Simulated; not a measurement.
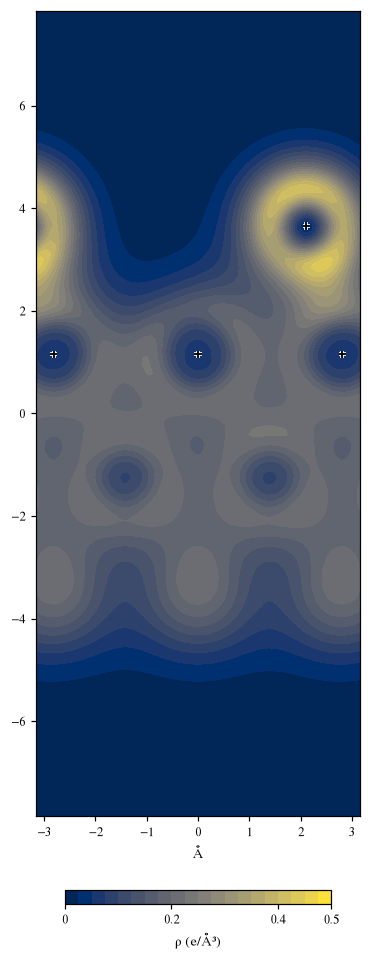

The valence pseudo-density on a plane through atoms (crosses mark nuclei in the plane).

Theory: DFT PBE+D3(BJ), scalar-relativistic, plane waves, PAW.

Candidates:
A. AlN (slab), a = 3.18 Å, b = 3.18 Å, c = 28.00 Å, α = 90.00°, β = 90.00°, γ = 120.00°. Not relaxed (largest force 1.7 eV/Å).
B. Al$_{18}$Si (slab), a = 5.63 Å, b = 9.66 Å, c = 22.10 Å, α = 90.00°, β = 90.00°, γ = 98.38°. Not relaxed (largest force 1.9 eV/Å).
C. Hg, a = 3.46 Å, b = 3.46 Å, c = 5.13 Å, α = 90.00°, β = 90.00°, γ = 120.00°. Space group P6₃/mmc; a cell that goes back to a database of computed crystals (as listed there, or changed since), not necessarily the ambient phase.

Q: Which system is this?

A: Candidate B: Al$_{18}$Si on the (010) plane of the calculation cell, a cut from vacuum to vacuum, which holds Al and Si. Al–Si (2.60 Å): the density is about 0.34 e/Å³ at the midpoint. Al–Al (2.81 Å): ρ at the midpoint is about 0.21 e/Å³.

Time and hardware: 3 timed runs behind this (PBE+D3(BJ) single point; inputs of 2 to 19 atoms) needed 4.5 to 70 s of wall time each, on one thread of Arm Neoverse V1. The hosts were shared with other jobs. The program was a development build.
